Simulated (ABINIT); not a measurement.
**Run report: LiBr, geometry relaxation (part 3 of 3)**

LiBr (Fm-3m, 2 atoms in the cell); Kohn-Sham DFT of a periodic cell, LDA, PseudoDojo NC SR LDA v0.4.1 standard, no spin polarisation (ABINIT 10.8.3); cutoff 1006.82 eV, 6×6×6 k-mesh, fermi-dirac of 0.05 eV. The structure derives from an entry of the Crystallography Open Database.

Geometry of the input (Å; fractional positions):
```
0.0000  2.7506  2.7506
2.7506  0.0000  2.7506
2.7506  2.7506  0.0000
Br 0.5000  0.5000  0.5000
Li 0.0000  0.0000  0.0000
```

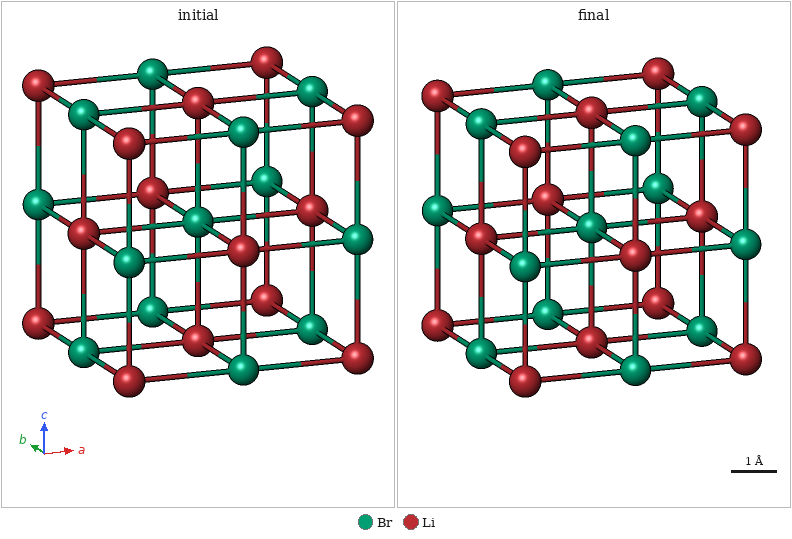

Before (left) and after (right) the relaxation, at one scale (ball-and-stick view of the cell 4 times as large as that of the calculation, set on its symmetry axes, seen at an oblique angle). Over 4 geometry steps the energy falls by 20.1 meV per atom. All forces vanish by symmetry, so only the cell relaxes. No atom moves by more than 0.005 Å relative to the cell. The drawn cell changes as follows: a = b = c 5.501 → 5.310 Å (−3.5 %); the volume changes by −10.1 %. Among the contacts that change: Br1–Li2 2.751 → 2.655 Å. The space group stays Fm-3m (No. 225). (Atoms are counted from 1 in the order of the input.)

Results in brief:

```csv
quantity,value
outcome,converged
space group (tolerance 0.01 Å),Fm-3m (225)
electrons treated,10
free energy,−626.2952 eV
Fermi energy,4.646 eV
gap on the k-point mesh,5.15 eV
pressure,0.00 GPa
final volume,37.44 Å³
largest force (length of the vector) at the end,under 0.001 eV/Å
final cell,"a = 3.755 Å, b = 3.755 Å, c = 3.755 Å, α = 60.00°, β = 60.00°, γ = 60.00°"
hardware,"1 thread of Arm Neoverse V1, 24 GiB of memory available, shared host"
wall time,68 s
peak memory,0.08 GiB
```
